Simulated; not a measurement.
NbB$_{2}$: several calculations on one system

Part 1: Relaxation

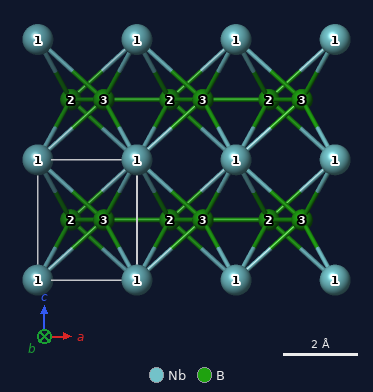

A crystal of NbB2 (built on the NbB2-type type) (coarse preliminary run), before the relaxation. A ball-and-stick model of the cell of the calculation, repeated 3 × 1 × 2 with one cell outlined, seen along the b axis.

Method: DFT PBE, scalar-relativistic, plane waves, PAW.

Input
```yaml
crystal:
  lattice:
    - [3.1203327337, 0.0, 0.0]
    - [-1.5601663669, 2.7022874157, 0.0]
    - [0.0, 0.0, 3.2808638672]
  atoms:
    - { symbol: Nb, position: [0.0, 0.0, 0.0] }
    - { symbol: B, position: [0.3333333333, 0.6666666667, 0.5] }
    - { symbol: B, position: [0.6666666667, 0.3333333333, 0.5] }
basis:
  ecutwfc: 420
  ecutrho_ratio: 4
kpoints:
  mp_grid: { grid: [8, 8, 6] }
hamiltonian:
  xc: pbe
scf:
  occupations: { method: gaussian, width: 0.05 }
output:
  forces: true
  stress: true
  eigenvalues: true
relax:
  f_tol: 0.03
  max_steps: 60
  cell: { stress_tol: 0.3 }
```

Run as
```bash
dft run input.yaml --threads 4 --pin off --max-ram 7168MiB --backend cpu --events-out ev --progress --plain --runs-dir out
```

Question: Predict the outcome.

Answer: The atoms keep their places relative to the cell (all moves are under 0.005 Å). The volume changes by +0.8 %, with a = b 3.120 → 3.108 Å (−0.4 %), c 3.281 → 3.331 Å (+1.5 %). Near-neighbour distances that change, for instance: Nb1–Nb1 3.120 → 3.108 Å, Nb1–B2 2.436 → 2.448 Å, B2–B3 1.802 → 1.795 Å. The space group stays P6/mmm (No. 191). The energy falls by 7.0 meV per cell of the calculation in 2 accepted moves (3 points after the start). All forces vanish by symmetry, so only the cell relaxes. Pressure: 1.91 GPa at the start and −0.01 GPa at the end. The SCF was repeated once at an unchanged geometry on a basis and grid sized afresh for the cell, which shifted the energy by 0.3 meV per cell of the calculation at most.

Step by step:

```csv
step,"E − E(0), meV/atom","pressure, GPa","volume, Å³/atom",note
0,0.00,1.91,9.221,
1,-2.02,-1.21,9.329,
2,-2.22,-0.03,9.291,
3,-2.33,-0.01,9.291,"same geometry, new basis"
```

After the run, drawn alike:

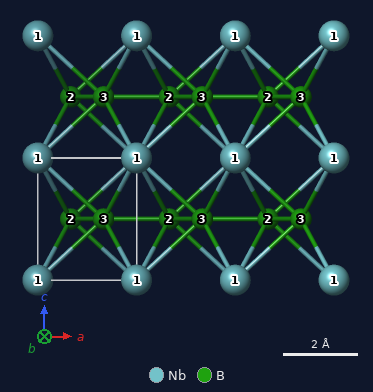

Part 2: A change

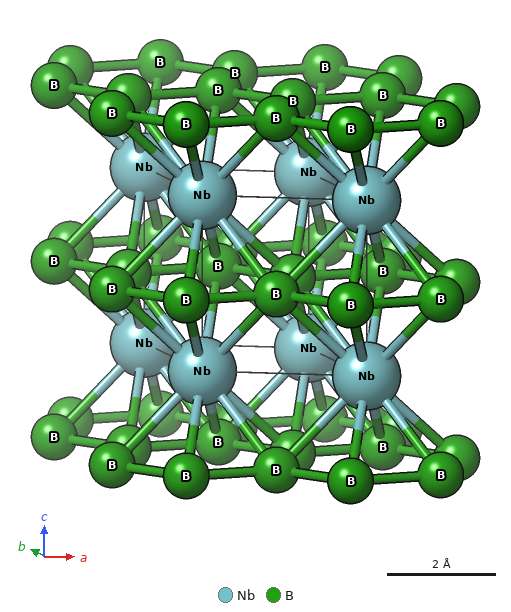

Reference structure: crystalline NbB2 (built on the NbB2-type type). A ball-and-stick model of the cell of the calculation, seen slightly off an axis.

Level of theory: DFT r2SCAN, scalar-relativistic, plane waves, PAW. Settings: plane-wave cutoff 500 eV; k-point mesh 12 × 12 × 10; occupations gaussian; smearing width 0.05 eV; no spin polarisation.

The variant: The cell is strained by +3.0 % along c and none across it (volume +3.0 %), the atoms keeping their fractional coordinates. No relaxation follows.

The input:
```yaml
crystal:
  lattice:
    - [3.1012299762, 0.0, 0.0]
    - [-1.5506149881, 2.6857439424, 0.0]
    - [0.0, 0.0, 3.4248183233]
  atoms:
    - { symbol: Nb, position: [0.0, 0.0, 0.0] }
    - { symbol: B, position: [0.3333333333, 0.6666666667, 0.5] }
    - { symbol: B, position: [0.6666666667, 0.3333333333, 0.5] }
basis:
  ecutwfc: 500
  ecutrho_ratio: 4
kpoints:
  mp_grid: { grid: [12, 12, 10] }
hamiltonian:
  xc: r2scan
scf:
  occupations: { method: gaussian, width: 0.05 }
output:
  forces: true
  stress: true
  eigenvalues: true
```

Run as
```bash
dft run input.yaml --threads 4 --pin off --max-ram 7168MiB --backend cpu --events-out ev --progress --plain --runs-dir out
```

Predict the response.

Some distances before and after: B–Nb 2.443 → 2.478 Å. The space group stays P6/mmm (No. 191). It costs 10.1 meV per atom. Pressure: 0.0 GPa before, −7.5 GPa after. The principal stresses (compression positive) are −11.3 GPa along c and −5.6 GPa across it. All forces vanish by symmetry.

The changed structure in the same view:

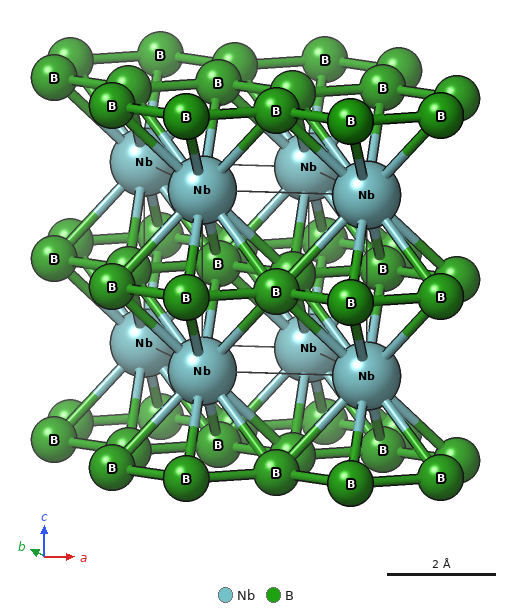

Part 3: Distortion

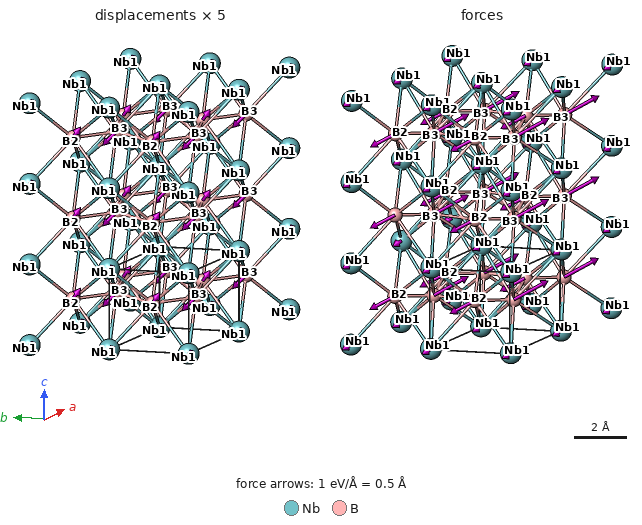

Left: crystalline NbB2 (built on the NbB2-type type), with purple arrows for the displacements applied to it (without the part that the change of the cell carries along). Right: the displaced structure with the computed forces. Besides, the cell is strained by +0.9 % along [0 3 −2], +0.8 % along [2 3 3], −1.1 % roughly along [3 1 −1] (volume +0.6 %). A ball-and-stick model of the cell of the calculation, repeated 2 × 2 × 3 with one cell outlined, seen from a free direction.

Computed with DFT r2SCAN, scalar-relativistic, plane waves, PAW. Set-up: plane-wave cutoff 500 eV; k-point mesh 12 × 12 × 10; occupations gaussian; smearing width 0.05 eV; no spin polarisation.

Question: Describe the distortion and the response.

Answer: Atoms are displaced by up to 0.16 Å (root mean square over those that move 0.12 Å) relative to the cell: B3 0.16 Å along [−1 2 −2], Nb1 0.06 Å along [3 −2 1]. No relaxation follows. The energy rises by 120 meV per atom. The pressure goes from 0.0 to 3.3 GPa. The principal stresses (compression positive) are 8.4 GPa roughly along [3 0 −1], 3.1 GPa along [1 3 −1], −1.7 GPa along [1 1 2]. The largest force is 3.1 eV/Å, on B3, along [3 −3 2]. The forces mostly point back along the displacements (cosine −0.90). Some distances before and after: B–Nb 2.443 → 2.311 to 2.668 Å, B–B 1.790 → 1.637 to 1.941 Å. The space group (tolerance 0.01 Å) goes from P6/mmm (No. 191) to P1 (No. 1).

Wall time of the runs with 3 atoms in the input: PBE cell relaxation, 1.5 s; r2SCAN fixed-volume relaxation, 3.2 s; r2SCAN single point (2 runs), 1.6 to 13 s each. They ran on 4 threads of Arm Neoverse V2. Each time covers all that its run computed. The hosts were shared, and the program was a development build.
